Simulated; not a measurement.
## Run report: YFeSi, geometry relaxation (part 2 of 2)

The same run, continued: YFeSi (P4/nmm, 6 atoms in the cell); DFT, PBEsol, plane waves, PAW, spin-polarised; cutoff 420 eV, 8×8×6 k-mesh, Gaussian smearing of 0.05 eV, collinear spins. The structure derives from a Materials Project entry. Some settings of this run were made unusual or wrong on purpose.

Geometry of the input (Å; fractional positions):
```
3.9866  0.0000  0.0000
0.0000  3.9866  0.0000
0.0000  0.0000  6.4642
Fe 0.0000  0.0000  0.0000
Fe 0.5000  0.5000  0.0000
Y  0.5000  0.0000  0.6847
Y  0.0000  0.5000  0.3153
Si 0.5000  0.0000  0.1780
Si 0.0000  0.5000  0.8220
```

The program's output, continued:
```
SCF iter   1: F=—  HF=-17735.116713 eV  |F-HF|=—  |Δ(HF+E_count)|=         —  Δρ=3.80e-3 (↑3.73e-3 ↓3.80e-3)  dr2=3.56e-3  dr2_m=1.32e-2  M=-0.040 μB ∫|m|=0.072 μB  β_m=0.65  ethr=5.89e-6  ⟨swp⟩=2.4  Hψ=31219  notcnv=0
preconditioner: auto → Kerker (q_TF=auto, 2.120 Å⁻¹)  [metal: Δε(μ)=0.022 eV  Ē_g=16.321 eV  σ=0.050 eV  W_gap=0.24  n_scr=16 (ndim 8)  ℏωp=23.7 eV  f_vac=0.000  D(μ)=4.30/eV (n_scr^D=36)]
spin=Collinear: Kerker preconditioning applied to the charge; magnetization (m = ρ↑ − ρ↓) channel mixes plain (no charge-response kernel on spin).
SCF iter   2: F=—  HF=-17735.126141 eV  |F-HF|=—  |Δ(HF+E_count)|=   9.43e-3  Δρ=1.67e-3 (↑1.65e-3 ↓1.67e-3)  dr2=1.13e-3  dr2_m=2.56e-3  M=-0.024 μB ∫|m|=0.038 μB  β_m=0.65  ethr=5.74e-6  ⟨swp⟩=2.1  Hψ=8740  notcnv=0
SCF iter   3: F=—  HF=-17735.128289 eV  |F-HF|=—  |Δ(HF+E_count)|=   2.15e-3  Δρ=1.99e-4 (↑1.70e-4 ↓1.99e-4)  dr2=4.78e-5  dr2_m=2.74e-5  M=-0.007 μB ∫|m|=0.008 μB  β_m=0.82  ethr=1.82e-6  ⟨swp⟩=2.0  Hψ=9956  notcnv=0
SCF iter   4: F=—  HF=-17735.128303 eV  |F-HF|=—  |Δ(HF+E_count)|=   1.43e-5  Δρ=4.38e-5 (↑4.38e-5 ↓3.05e-5)  dr2=2.36e-6  dr2_m=9.97e-7  M=-0.002 μB ∫|m|=0.002 μB  β_m=0.88  ethr=7.71e-8  ⟨swp⟩=2.0  Hψ=9764  notcnv=0
SCF iter   5: F=—  HF=-17735.128310 eV  |F-HF|=—  |Δ(HF+E_count)|=   6.85e-6  Δρ=6.43e-5 (↑3.98e-5 ↓6.43e-5)  dr2=1.26e-5  dr2_m=2.61e-7  M=-0.001 μB ∫|m|=0.001 μB  β_m=0.88  ethr=3.81e-9  ⟨swp⟩=2.0  Hψ=11082  notcnv=0
SCF iter   6: F=—  HF=-17735.128312 eV  |F-HF|=—  |Δ(HF+E_count)|=   1.66e-6  Δρ=1.99e-5 (↑1.31e-5 ↓1.99e-5)  dr2=2.22e-6  dr2_m=1.32e-7  M=-0.001 μB ∫|m|=0.001 μB  β_m=0.94  ethr=3.81e-9  ⟨swp⟩=2.0  Hψ=11176  notcnv=0
SCF iter   7: F=—  HF=-17735.128312 eV  |F-HF|=—  |Δ(HF+E_count)|=   5.56e-7  Δρ=3.31e-6 (↑3.08e-6 ↓3.31e-6)  dr2=3.13e-8  dr2_m=7.54e-10  M=-0.000 μB ∫|m|=0.000 μB  β_m=0.97  ethr=3.58e-9  ⟨swp⟩=2.0  Hψ=9213  notcnv=0
SCF iter   8: F=—  HF=-17735.128312 eV  |F-HF|=—  |Δ(HF+E_count)|=   1.16e-7  Δρ=1.84e-6 (↑1.84e-6 ↓1.59e-6)  dr2=1.70e-8  dr2_m=4.14e-10  M=-0.000 μB ∫|m|=0.000 μB  β_m=0.99  ethr=5.05e-11  ⟨swp⟩=2.0  Hψ=9034  notcnv=0
SCF iter   9: F=—  HF=-17735.128312 eV  |F-HF|=—  |Δ(HF+E_count)|=   1.18e-8  Δρ=4.22e-7 (↑4.22e-7 ↓3.92e-7)  dr2=9.52e-10  dr2_m=6.03e-11  M=-0.000 μB ∫|m|=0.000 μB  β_m=0.99  ethr=2.75e-11  ⟨swp⟩=2.0  Hψ=8887  notcnv=0
SCF iter  10: F=—  HF=-17735.128312 eV  |F-HF|=—  |Δ(HF+E_count)|=  4.95e-10  Δρ=1.47e-7 (↑1.01e-7 ↓1.47e-7)  dr2=6.91e-11  dr2_m=7.07e-12  M=-0.000 μB ∫|m|=0.000 μB  β_m=1.00  ethr=1.53e-12  ⟨swp⟩=2.0  Hψ=9235  notcnv=0
SCF iter  11: F=-17735.128312 eV  HF=-17735.128312 eV  |F-HF|=1.82e-11  |Δ(HF+E_count)|=  5.09e-11  Δρ=6.02e-8 (↑6.02e-8 ↓4.11e-8)  dr2=2.10e-11  dr2_m=9.84e-13  M=-0.000 μB ∫|m|=0.000 μB  ethr=1.00e-12  ⟨swp⟩=2.1  Hψ=19154  notcnv=0
the starting moments were not kept: the SCF closed with an absolute magnetisation of 4.9e-6 μB, where they sum to 40 μB in size (6 sites). That is at most 0.1 of that sum. Measured as dr2_m measures the in/out step, that magnetisation stands 1.5e-12 eV from none, at or under the dr2_threshold of 2.4e-10 eV: it is no larger than a step whose dr2_m would equal this threshold.
SCF 3 converged in 11 iterations: F = -17735.128312 eV  dr2 = 2.10e-11
relax step   3: F+E_penalty+E_count = -17735.12831237 eV  Δ(F+E_penalty+E_count) = -4.553e-4 eV  max|allowed force component| = 6.880e-3 eV/Å  Δτ_max = 0.0060 Å  P = -0.001 GPa  Ω = 102.752 Å³  energy of the carried Pulay correction = -3.259e-6 eV  (11 SCF iters, accepted)
Initial wavefunctions: pseudopotential atomic-orbital guess (no wavefunctions were taken with the density)
iter 1 solved again at ethr=6.18e-7 eV; its pass at ethr=3.10e-3 eV (dr2=3.83e-4 eV) is discarded
SCF iter   1: F=—  HF=-17735.128321 eV  |F-HF|=—  |Δ(HF+E_count)|=         —  Δρ=5.90e-5 (↑5.90e-5 ↓5.90e-5)  dr2=2.95e-7  dr2_m=1.18e-12  M=-0.000 μB ∫|m|=0.000 μB  β_m=0.65  ethr=6.18e-7  ⟨swp⟩=3.0  Hψ=54328  notcnv=0
eigensolver tolerance schedule: the retry pair's looser diagonalisation over-reported the residual by 1299.49 of it (diagonalisation noise at 0.35 of the residual, at the tolerance the schedule requests for it); recorded, not acted on — ethr = c·dr2/N_el stays at c = 1.0e-1
preconditioner: auto → Kerker (q_TF=auto, 2.120 Å⁻¹)  [metal: Δε(μ)=0.027 eV  Ē_g=16.318 eV  σ=0.050 eV  W_gap=0.28  n_scr=16 (ndim 8)  ℏωp=23.7 eV  f_vac=0.000  D(μ)=4.29/eV (n_scr^D=36)]
spin=Collinear: Kerker preconditioning applied to the charge; magnetization (m = ρ↑ − ρ↓) channel mixes plain (no charge-response kernel on spin).
SCF iter   2: F=—  HF=-17735.128317 eV  |F-HF|=—  |Δ(HF+E_count)|=   3.81e-6  Δρ=2.10e-5 (↑2.10e-5 ↓2.10e-5)  dr2=3.81e-8  dr2_m=5.32e-13  M=-0.000 μB ∫|m|=0.000 μB  β_m=0.65  ethr=4.75e-10  ⟨swp⟩=2.0  Hψ=8752  notcnv=0
SCF iter   3: F=—  HF=-17735.128316 eV  |F-HF|=—  |Δ(HF+E_count)|=   8.78e-7  Δρ=8.36e-7 (↑8.26e-7 ↓8.36e-7)  dr2=1.44e-9  dr2_m=1.37e-13  M=-0.000 μB ∫|m|=0.000 μB  β_m=0.52  ethr=6.15e-11  ⟨swp⟩=2.0  Hψ=8997  notcnv=0
SCF iter   4: F=—  HF=-17735.128316 eV  |F-HF|=—  |Δ(HF+E_count)|=   1.91e-7  Δρ=1.14e-7 (↑1.05e-7 ↓1.14e-7)  dr2=1.89e-11  dr2_m=1.05e-13  M=-0.000 μB ∫|m|=0.000 μB  β_m=0.66  ethr=2.33e-12  ⟨swp⟩=2.0  Hψ=10714  notcnv=0
SCF iter   5: F=-17735.128316 eV  HF=-17735.128316 eV  |F-HF|=0.00e0  |Δ(HF+E_count)|=  1.46e-11  Δρ=5.59e-8 (↑5.59e-8 ↓5.57e-8)  dr2=5.25e-12  dr2_m=3.02e-14  M=-0.000 μB ∫|m|=0.000 μB  ethr=1.00e-12  ⟨swp⟩=2.5  Hψ=20375  notcnv=0
the starting moments were not kept: the SCF closed with an absolute magnetisation of 9.3e-7 μB, where they sum to 40 μB in size (6 sites). That is at most 0.1 of that sum. Measured as dr2_m measures the in/out step, that magnetisation stands 1.0e-13 eV from none, at or under the dr2_threshold of 2.4e-10 eV: it is no larger than a step whose dr2_m would equal this threshold.
SCF 4 converged in 5 iterations: F = -17735.128316 eV  dr2 = 5.25e-12
relax step   4: F+E_penalty+E_count = -17735.12831607 eV  Δ(F+E_penalty+E_count) = -3.698e-6 eV  max|allowed force component| = 6.888e-3 eV/Å  Δτ_max = 0.0000 Å  P = -0.002 GPa  Ω = 102.752 Å³  stress off target by 2.16e-2 GPa  SCF on the basis re-selected at this cell (its energy is not comparable with the rows above)  (5 SCF iters)
```

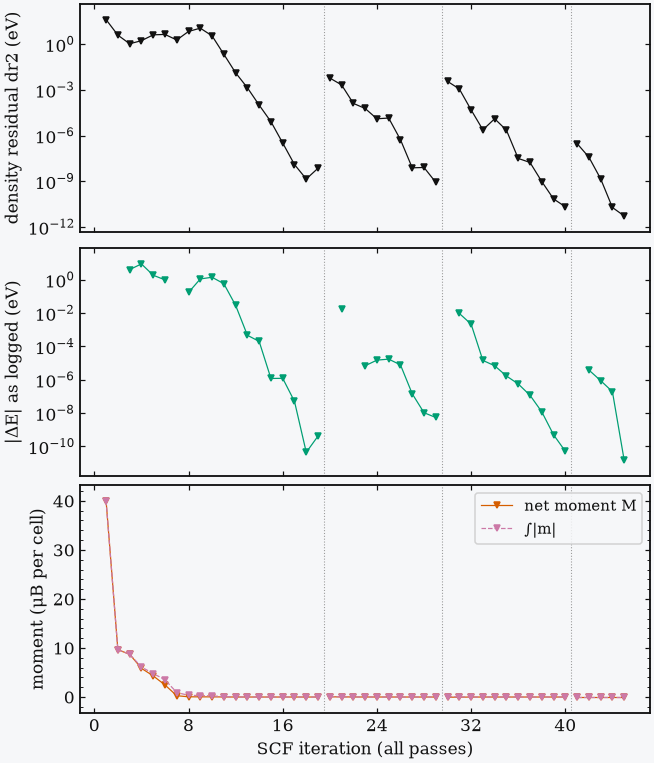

Fig. 1: Convergence of the self-consistent field: density residual dr2, size of the energy change and magnetic moment against the SCF iteration. The dotted lines part the SCF passes of the relaxation: geometry steps, rejected trials and re-solves on a re-selected basis. The passes take 19, 10, 11 and 5 iterations. The net moment goes from 40.0 to 0.0 μB per cell, and ∫|m| falls to zero.

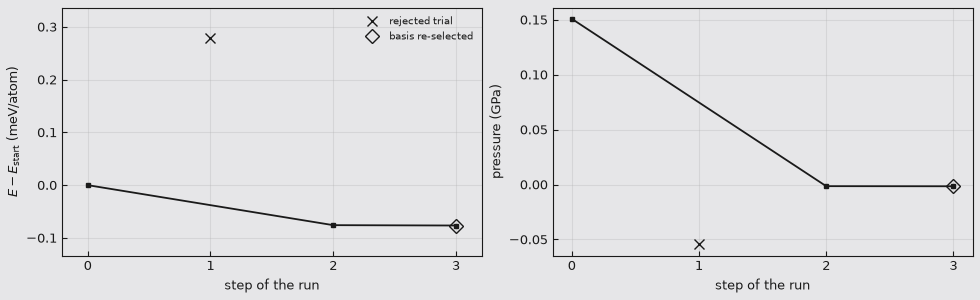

Fig. 2: Progress of the relaxation, step by step (the first geometry is step 0 here and step 1 in the log). Over 2 geometry steps the energy falls by 0.1 meV per atom. Largest force component: 0.054 eV/Å at the start, 0.0069 eV/Å at the end. Pressure: 0.15 GPa at the start and 0.00 GPa at the end. The line search rejected the trial step at point 1 (counted from 0) and went back. The largest moves relative to the cell, 0.006 Å, are those of Y3 and Y4. By element the largest moves are Y 0.006 Å, Si 0.001 Å. Fe stays in place. Distances before and after: Y3–Si5 3.276 → 3.267 Å. The space group stays P4/nmm (No. 129). A last SCF at the same geometry on a re-selected plane-wave basis shifts the energy by next to nothing (0.0 meV per atom). (Atoms are counted from 1 in the order of the input.)

```
basis re-selected at this cell: Δ(F+E_penalty+E_count) = -3.698e-6 eV, ΔP = -0.000 GPa vs the last step (what re-selecting the basis moved, of the pressure what is left beyond the Pulay correction that the steps carried, after the strain that the cell walked since its last selection, with what the two solves' SCF thresholds leave and, on support functions, any second-order correction that the steps lacked; it is no measure of the basis error at this ecutwfc). This SCF's stress stands 2.16e-2 GPa from its target on what of the cell is left free (relax.cell.stress_tol is 1.00e-1 GPa) and its largest allowed force component is 6.89e-3 eV/Å (relax.f_tol is 1.00e-2 eV/Å): within both
SCF converged after 5 iterations
Magnetization: -0.0000 μB (31.0000 up, 31.0000 down)
Absolute magnetization: 0.0000 μB (∫|ρ↑−ρ↓|, with the PAW one-centre terms)
Spin contamination: 0.0000 ħ² per cell (⟨S²⟩ above its minimum at these occupations)
Per-site moments (μB) at R_I (Å): [(1.4903717590998556e-7, 0.9492969600790284), (1.490371762971547e-7, 0.9492969600790284), (-8.67864308127853e-8, 1.1773725551336454), (-8.678643077804516e-8, 1.1773725551336454), (5.775219866978534e-9, 0.9492969600790288), (5.775219717987889e-9, 0.9492969600790284)]
Free energy (F): -17735.128316 eV
Harris-Foulkes:  -17735.128316 eV  (|F-HF|=0.00e0)
Internal energy: -17735.122959 eV  (E = F + TS)
E sigma→0 (E₀):  -17735.125638 eV
Entropy (-TS):   -0.005357 eV (-0.893 meV/atom)
Fermi energy:    12.767186 eV
--- Per-component energies (eV) ---
  E_band       = -693.541516
  E_kinetic    = 1417.438100
  E_local      = -8424.530986  (includes V_loc(G=0)·N_el)
  E_nonlocal   = 586.252532
  E_hartree    = 3619.633249
  E_xc         = -696.382279
  E_vxc        = -805.224951  (∫ρ·V_xc dr)
  E_paw        = -9212.567451  (= ΣΔE_a)
  E_vpaw       = -706.744625  (= ΣTr[D̂ρ^β])
  E_aug_tail   = 0.001814  (compensation charges beyond the density's cutoff)
  E_ewald      = -5025.687007
  E_core_change = 0.719070  (= ΣΔE_core)
  E_smearing   = -0.005357  (= −TS)
  E_closure    = -0.000000  (closes the sum)
  Σ components = -17735.128316   (vs F -17735.128316, Δ=0.00e0)
--- Forces (eV/Å), atoms counted from 1 ---
  atom   1  Fe     0.00000000     0.00000000     0.00000000
  atom   2  Fe     0.00000000     0.00000000    -0.00000000
  atom   3  Y      0.00000000     0.00000000     0.00044960
  atom   4  Y      0.00000000     0.00000000    -0.00044960
  atom   5  Si     0.00000000     0.00000000    -0.00688824
  atom   6  Si     0.00000000     0.00000000     0.00688824
  max |Σ_I F_I| component: 2.08e-17 eV/Å
--- Stress (GPa, compression-positive) ---
        0.008403       0.000000       0.000000
        0.000000       0.008403       0.000000
        0.000000       0.000000      -0.021565
  P = ⅓ Tr σ = -0.0016 GPa (-0.016 kbar)
--- Band table (eV; the first three rows and the last of 120) ---
  k-point 0 ↑: bands = ["-73.2685", "-73.2560", "-39.5908", "-39.5908", "-39.5212", "-39.5212", "-39.3888", "-39.3727", "-29.0901", "-29.0548", "-9.3035", "-9.1948", "-9.1948", "-9.1065", "-9.0868", "-9.0868", "2.8795", "5.0572", "8.3094", "9.4505", "9.9762", "9.9762", "10.3274", "10.6850", "10.9809", "10.9809", "12.3785", "12.4439", "12.4439", "12.7458", "13.3568", "13.4644", "13.9208", "14.0280", "15.4420", "15.4420", "15.6741", "15.6845", "16.2355", "16.5203", "16.5203", "17.6953", "17.7282", "17.7282", "18.1879", "19.0454", "19.5135", "21.3178", "21.3178", "22.8522", "23.2784", "24.1398", "24.1398", "25.5673", "25.6667", "26.0831", "26.2513", "26.2513", "26.9751", "26.9751", "27.1408", "27.7715"]
  k-point 1 ↑: bands = ["-73.2685", "-73.2560", "-39.5908", "-39.5908", "-39.5212", "-39.5212", "-39.3888", "-39.3727", "-29.0895", "-29.0553", "-9.2968", "-9.1949", "-9.1949", "-9.1146", "-9.0868", "-9.0868", "2.9471", "5.0076", "8.2682", "9.2900", "9.9896", "9.9896", "10.3300", "10.7616", "10.9588", "10.9588", "12.4643", "12.4643", "12.5419", "12.7353", "12.9467", "13.4644", "13.7675", "14.3690", "15.2393", "15.2393", "15.5639", "16.0670", "16.3697", "16.6626", "16.6626", "17.7622", "18.0692", "18.0692", "18.3609", "19.2660", "19.5397", "20.9470", "20.9470", "22.3503", "22.8803", "23.4211", "23.4211", "25.5633", "25.6244", "25.7811", "26.6219", "26.9211", "26.9211", "26.9899", "27.7133", "27.7133"]
  k-point 2 ↑: bands = ["-73.2685", "-73.2560", "-39.5908", "-39.5908", "-39.5212", "-39.5212", "-39.3888", "-39.3727", "-29.0885", "-29.0564", "-9.2812", "-9.1950", "-9.1950", "-9.1332", "-9.0866", "-9.0866", "3.1010", "4.8792", "8.2843", "8.9099", "10.0181", "10.0181", "10.3354", "10.9124", "10.9124", "10.9630", "12.3509", "12.5110", "12.5110", "12.7602", "12.7650", "13.4644", "13.7013", "14.7266", "14.9182", "14.9182", "15.3999", "16.5611", "16.5650", "16.9706", "16.9706", "18.0898", "18.7958", "18.7958", "18.9269", "19.5998", "19.9018", "20.2673", "20.2673", "21.3176", "21.9531", "22.2829", "22.2829", "23.7249", "25.7890", "25.9553", "26.6464", "26.8169", "28.3533", "28.3533", "29.0647", "29.0647"]
  k-point 59 ↓: bands = ["-73.2622", "-73.2622", "-39.6000", "-39.6000", "-39.5145", "-39.5145", "-39.3802", "-39.3802", "-29.0598", "-29.0598", "-9.3327", "-9.3327", "-9.1852", "-9.1852", "-9.1744", "-9.1744", "5.2360", "5.2360", "7.9061", "7.9061", "10.0361", "10.0361", "10.8118", "10.8118", "11.4383", "11.4383", "11.7566", "11.7566", "12.3296", "12.3296", "12.4010", "12.4010", "12.9782", "12.9782", "13.8566", "13.8566", "17.0876", "17.0876", "17.6635", "17.6635", "18.3732", "18.3732", "18.8815", "18.8815", "19.5475", "19.5475", "20.0556", "20.0556", "21.3949", "21.3949", "23.0833", "23.0833", "25.2805", "25.2805", "26.1800", "26.1800", "26.5980", "26.5980", "27.2410", "27.2410", "28.4880", "28.4880"]
--- Relaxed structure (3 steps of the walk, 2 accepted, 1 SCFs on fresh bases) ---
  F+E_penalty+E_count = -17735.12831607 eV   max|allowed force component| = 6.888e-3 eV/Å   (the final SCF, on the basis selected at the relaxed cell)
  cell:  # Å, volume = 102.7519 Å³
    - [3.9892411889303427, 0.0, 0.0]
    - [0.0, 3.9892411889303427, 0.0]
    - [0.0, 0.0, 6.456683039075713]
  atoms:
    - { symbol: Fe, position: [1.7298443567830444e-36, -3.774205869344824e-37, 0.0] }
    - { symbol: Fe, position: [0.5, 0.5, 1.4896786256994087e-35] }
    - { symbol: Y, position: [0.5, -3.019364695475859e-36, 0.6837995776639155] }
    - { symbol: Y, position: [-9.120997517583322e-37, 0.5, 0.31620042233608436] }
    - { symbol: Si, position: [0.5, 0.0, 0.17777908119042332] }
    - { symbol: Si, position: [-9.120997517583322e-37, 0.5, 0.8222209188095769] }
```

Trajectory as extended XYZ (Å, eV, eV/Å), 4 frames, from step=1 to step=4:
```
6
Lattice="3.9866 0.0000 0.0000 0.0000 3.9866 0.0000 0.0000 0.0000 6.4642" Properties=species:S:1:pos:R:3:forces:R:3 step=1 energy=-17735.12786 pressure_GPa=0.15
Fe    0.0000    0.0000    0.0000    0.0000   0.0000   0.0000
Fe    1.9933    1.9933    0.0000    0.0000   0.0000   0.0000
Y     1.9933    0.0000    4.4262    0.0000   0.0000  -0.0543
Y     0.0000    1.9933    2.0380    0.0000   0.0000   0.0543
Si    1.9933    0.0000    1.1504    0.0000   0.0000  -0.0201
Si    0.0000    1.9933    5.3139    0.0000   0.0000   0.0201
6
Lattice="3.9899 0.0000 0.0000 0.0000 3.9899 0.0000 0.0000 0.0000 6.4358" Properties=species:S:1:pos:R:3:forces:R:3 step=2 energy=-17735.12618 pressure_GPa=-0.05 accepted=F
Fe    0.0000    0.0000    0.0000    0.0000   0.0000   0.0000
Fe    1.9949    1.9949    0.0000    0.0000   0.0000   0.0000
Y     1.9949    0.0000    4.3849    0.0000   0.0000   0.1292
Y     0.0000    1.9949    2.0509    0.0000   0.0000  -0.1292
Si    1.9949    0.0000    1.1473    0.0000   0.0000  -0.0213
Si    0.0000    1.9949    5.2885    0.0000   0.0000   0.0213
6
Lattice="3.9892 0.0000 0.0000 0.0000 3.9892 0.0000 0.0000 0.0000 6.4567" Properties=species:S:1:pos:R:3:forces:R:3 step=3 energy=-17735.12831 pressure_GPa=-0.00
Fe    0.0000    0.0000    0.0000    0.0000   0.0000   0.0000
Fe    1.9946    1.9946    0.0000    0.0000   0.0000   0.0000
Y     1.9946    0.0000    4.4151    0.0000   0.0000   0.0004
Y     0.0000    1.9946    2.0416    0.0000   0.0000  -0.0004
Si    1.9946    0.0000    1.1479    0.0000   0.0000  -0.0069
Si    0.0000    1.9946    5.3088    0.0000   0.0000   0.0069
6
Lattice="3.9892 0.0000 0.0000 0.0000 3.9892 0.0000 0.0000 0.0000 6.4567" Properties=species:S:1:pos:R:3:forces:R:3 step=4 energy=-17735.12832 pressure_GPa=-0.00
Fe    0.0000    0.0000    0.0000    0.0000   0.0000   0.0000
Fe    1.9946    1.9946    0.0000    0.0000   0.0000   0.0000
Y     1.9946    0.0000    4.4151    0.0000   0.0000   0.0004
Y     0.0000    1.9946    2.0416    0.0000   0.0000  -0.0004
Si    1.9946    0.0000    1.1479    0.0000   0.0000  -0.0069
Si    0.0000    1.9946    5.3088    0.0000   0.0000   0.0069
```

What the run reported:

```tsv
quantity	value
outcome	converged
space group (tolerance 0.01 Å)	P4/nmm (129)
electrons treated	62
free energy	−17735.1283 eV
Fermi energy	12.767 eV
gap on the k-point mesh	none (metallic)
net moment of the cell	0.00 μB
integrated absolute moment	0.00 μB
pressure	0.00 GPa
final volume	102.75 Å³
largest force (length of the vector) at the end	0.007 eV/Å
final cell	a = 3.989 Å, b = 3.989 Å, c = 6.457 Å, α = 90.00°, β = 90.00°, γ = 90.00°
hardware	8 threads of AMD EPYC (Zen 5), 32 GiB of memory available, shared host
wall time	14 s (CPU time 96 s)
peak memory	1 GiB
```

Notes:

The input was spoiled on purpose: a spin that needn't suit the system (`magnetization`). The run converged; whether the setting changed the result can't be told without a sound run beside it. Warnings of the run: starting moments were lost or changed.
